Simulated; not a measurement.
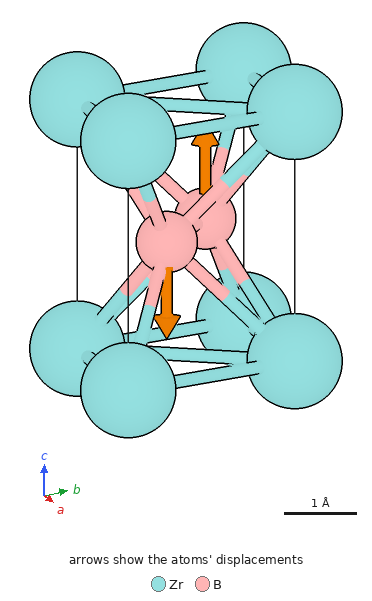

One vibrational mode of solid ZrB2 at the zone centre. The orange arrows are the displacements of the atoms (eigenvector over the root of the mass), of arbitrary overall length and sign. Style: ball-and-stick. Shown: the cell of the calculation, slightly off an axis.

These are results of DFT PBE, scalar-relativistic, plane waves, PAW, not measurements. (plane-wave cutoff 420 eV; k-point mesh 18 × 18 × 14; occupations fermi dirac; smearing width 0.15 eV; no spin polarisation)

The frequencies depend somewhat on the k-mesh and the smearing.

What mode is this, and where does it lie in the spectrum?

This is the B₁g mode at 16.5 THz, optical level 3 of 4, counted from below, silent by symmetry (neither infrared- nor Raman-active). The Zr atoms stay at rest; all motion is along c; atoms of one kind move against one another, with no net shift of their sublattice.

Run time: the PBE phonon run behind this took 5.8 min (wall time) on one thread of AMD EPYC 9R45 (Zen 5), with a peak memory of 1.8 GiB. The host was shared, so the time is rough. The program was a development build.
